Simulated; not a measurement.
**MoTe2: 5 runs along one coordinate**

System: MoTe2 (C2, 3 atoms in the cell).
Method: DFT PBE+D3(BJ), scalar-relativistic, plane waves, PAW, no spin polarisation.

The 5 runs differ only in the geometry, by a shift of atoms along one path in a fixed cell. The shift s is measured from run 3: Mo3 moves along the Cartesian direction (0.00, 1.00, 0.00), and Te1 and Te2 with it in fixed proportion. The structure derives from a Materials Project entry.

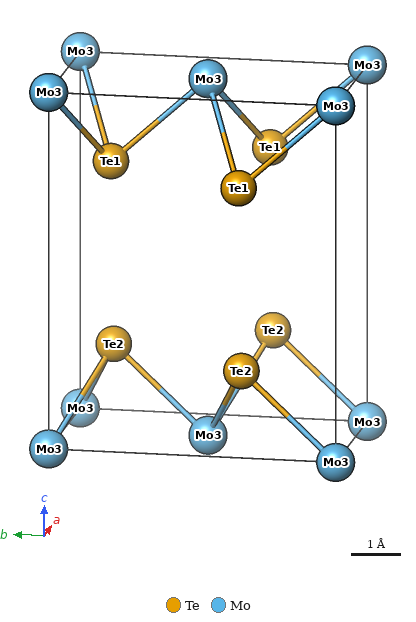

Figure 1. The structure of run 3 (ball-and-stick view of the cell 2 times as large as that of the calculation, set on its symmetry axes, seen at an oblique angle; atoms are numbered from 1 in the order of the input).

### Input of run 3
```yaml
crystal:
  lattice:
    - [3.4951583719, 0.0, 0.0]
    - [-1.747579186, 3.0268959403, 0.0]
    - [0.0, 0.0, 7.624554666]
  atoms:
    - { symbol: Te, position: [0.2889862728, 0.6666666667, 0.7614144829] }
    - { symbol: Te, position: [0.3776803939, 0.6666666667, 0.2385855171] }
    - { symbol: Mo, position: [0.0, 0.0, 0.0] }
basis:
  ecutwfc: 420
kpoints:
  mp_grid: { grid: [9, 9, 4] }
hamiltonian:
  xc: pbe
  dispersion: d3bj
scf:
  occupations: { method: gaussian, width: 0.05 }
output:
  forces: true
  stress: true
  eigenvalues: true
```

Command:
```bash
dft run input.yaml --threads 1 --pin off --max-ram 2048MiB --backend cpu --events-out ev --progress --plain --runs-dir out
```

Lattice vectors (Å) and fractional positions of run 3:
```
   3.495158    0.000000    0.000000
  -1.747579    3.026896    0.000000
   0.000000    0.000000    7.624555
Te  0.288986  0.666667  0.761414
Te  0.377680  0.666667  0.238586
Mo  0.000000  0.000000  0.000000
```

Run 2 differs from it as follows:
```diff
-    - { symbol: Te, position: [0.2889862728, 0.6666666667, 0.7614144829] }
-    - { symbol: Te, position: [0.3776803939, 0.6666666667, 0.2385855171] }
-    - { symbol: Mo, position: [0.0, 0.0, 0.0] }
+    - { symbol: Te, position: [0.2920915961, 0.6728773133, 0.7614144829] }
+    - { symbol: Te, position: [0.3807857172, 0.6728773133, 0.2385855171] }
+    - { symbol: Mo, position: [-0.0082592862, -0.0165185725, 0.0] }
```

### Results, with one run withheld

| run | shift s of Mo3 (Å) | free energy per atom, from the lowest run given (meV) | pressure (GPa) | gap on the mesh (eV) | force along the path (eV/Å) |
| --- | --- | --- | --- | --- | --- |
| 1 | −0.1500 | 110.28 | 2.05 | 0.78 | 3.912 |
| 2 | −0.0500 | ? | ? | ? | ? |
| 3 | 0.0000 | 0.00 | 0.65 | 0.95 | 0.341 |
| 4 | 0.0500 | 5.56 | 0.71 | 0.92 | −1.019 |
| 5 | 0.1000 | 34.23 | 1.09 | 0.86 | −2.428 |

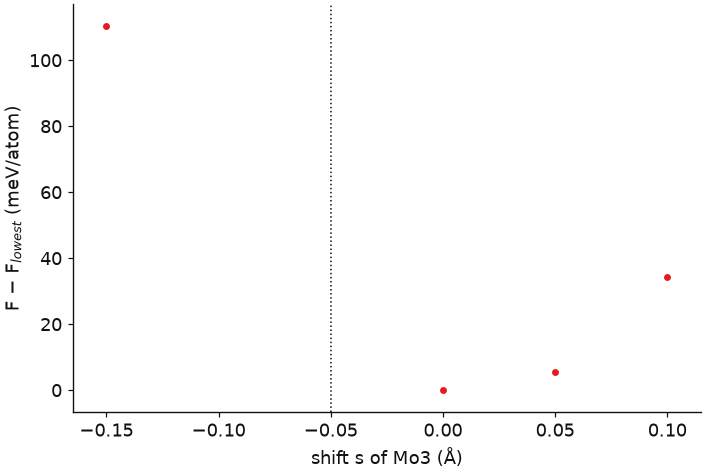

Figure 2. Free energy per atom of the runs given; the dotted line marks run 2.

Estimate the energy of run 2 from the others.

A quadratic polynomial in the coordinate, fitted to the 4 runs given, misses them by at most 0.48 meV per atom. With x = s − 0.0000, it reads F = −0.3232 − 88.872 x + 4324.7 x² (meV per atom). At run 2 it gives 14.93 meV per atom, and the run itself gives 16.56. The slope of the fit gives a force −dF/ds of 1.564 eV/Å along the path (summed over the atoms that move), and the printed forces give 1.632 eV/Å. The fit has its minimum at s = 0.0103 Å. The gap on the mesh lies between 0.78 eV (run 1) and 0.95 eV (run 3); run 2 has 0.95 eV. These are gaps of this functional on this mesh, which can miss the band edges; they aren't the measured gap.

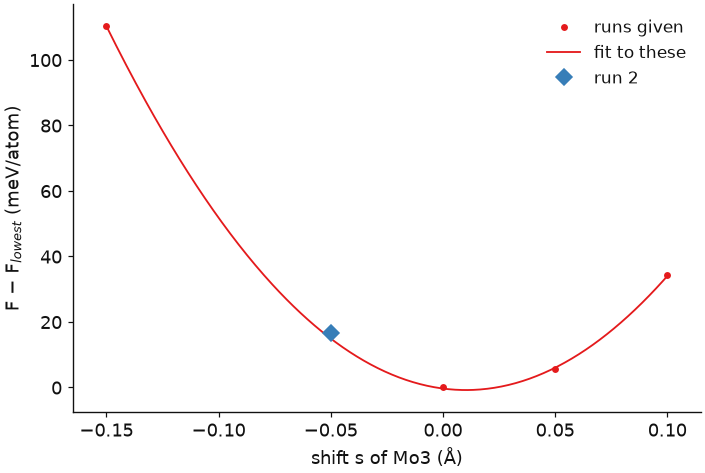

Figure 3. The fit and the withheld run.

### Output, shortened to warnings, some set-up lines, iterations and results (run 2)
```
Basis set: ecut = 420 eV, 1543 PW (Γ), exchange–correlation on 48×48×108 points (8 copies of the dense FFT grid, shifted against one another)
Symmetry: 2 space group operations
k-points: 95 of 324 (time reversal used)
Initial density: superposition of atomic densities (neutral atoms: chi_scale 0, normalization atom), corrected by the library's trained network
[...]
SCF iter   1: F=—  HF=-18917.953580 eV  |F-HF|=—  |Δ(HF+E_count)|=         —  Δρ=4.61e-3  dr2=1.53e-2  ethr=1.77e-3  ⟨swp⟩=6.4  Hψ=11630  notcnv=0
SCF iter   2: F=—  HF=-18917.956216 eV  |F-HF|=—  |Δ(HF+E_count)|=   2.64e-3  Δρ=2.70e-3  dr2=4.41e-3  ethr=3.32e-5  ⟨swp⟩=2.0  Hψ=4201  notcnv=0  defer=64
SCF iter   3: F=—  HF=-18917.958064 eV  |F-HF|=—  |Δ(HF+E_count)|=   1.85e-3  Δρ=1.45e-3  dr2=5.53e-3  ethr=9.58e-6  ⟨swp⟩=2.0  Hψ=3716  notcnv=0
SCF iter   4: F=—  HF=-18917.957544 eV  |F-HF|=—  |Δ(HF+E_count)|=   5.20e-4  Δρ=3.06e-4  dr2=1.30e-4  ethr=9.58e-6  ⟨swp⟩=2.0  Hψ=2923  notcnv=0
SCF iter   5: F=—  HF=-18917.957581 eV  |F-HF|=—  |Δ(HF+E_count)|=   3.66e-5  Δρ=1.07e-4  dr2=2.68e-5  ethr=2.83e-7  ⟨swp⟩=2.0  Hψ=3336  notcnv=0
SCF iter   6: F=—  HF=-18917.957594 eV  |F-HF|=—  |Δ(HF+E_count)|=   1.38e-5  Δρ=3.55e-5  dr2=1.86e-6  ethr=5.82e-8  ⟨swp⟩=2.0  Hψ=3310  notcnv=0
SCF iter   7: F=-18917.957599 eV  HF=-18917.957599 eV  |F-HF|=4.07e-7  |Δ(HF+E_count)|=   4.10e-6  Δρ=9.87e-6  dr2=8.51e-8  ethr=2.17e-10  ⟨swp⟩=5.1  Hψ=11950  notcnv=0
SCF 1 converged in 7 iterations: F = -18917.957599 eV  dr2 = 8.51e-8
SCF converged after 7 iterations
Free energy (F): -18917.957599 eV
Harris-Foulkes:  -18917.957599 eV  (|F-HF|=4.07e-7)
Internal energy: -18917.957599 eV  (E = F + TS)
E sigma→0 (E₀):  -18917.957599 eV
Fermi energy:    11.669991 eV
--- Per-component energies (eV) ---
  E_band       = -626.564825
  E_kinetic    = 805.441073
  E_local      = -4500.314200  (includes V_loc(G=0)·N_el)
  E_nonlocal   = -476.152921
  E_hartree    = 2444.200239
  E_xc         = -433.109930
  E_vxc        = -438.729224  (∫ρ·V_xc dr)
  E_paw        = -12526.999696  (= ΣΔE_a)
  E_vpaw       = -905.209274  (= ΣTr[D̂ρ^β])
  E_aug_tail   = -0.000354  (compensation charges beyond the density's cutoff)
  E_ewald      = -4229.522682
  E_disp       = -1.499128  (pairwise vdW)
  E_smearing   = -0.000000  (= −TS)
  E_closure    = 0.000000  (closes the sum)
  Σ components = -18917.957599   (vs F -18917.957599, Δ=0.00e0)
--- Forces (eV/Å), atoms counted from 1 ---
  atom   1  Te     1.07216817    -0.59315443    -0.26982569
  atom   2  Te    -1.07216817    -0.59315443     0.26982569
  atom   3  Mo    -0.00000000     1.18630157     0.00000000
  max |Σ_I F_I| component: 7.30e-6 eV/Å
--- Stress (GPa, compression-positive) ---
        1.389293       0.000000      -8.050784
        0.000000      -0.562800      -0.000000
       -8.050786      -0.000000       1.812206
  P = ⅓ Tr σ = 0.8796 GPa (8.796 kbar)
```

Run times: 5 timed runs behind this (PBE+D3(BJ) single point; inputs of 3 atoms) needed 21 to 22 s of wall time each (median 21 s), on one thread of Arm Neoverse V1. The hosts were shared, so the times are rough. The program was a development build.
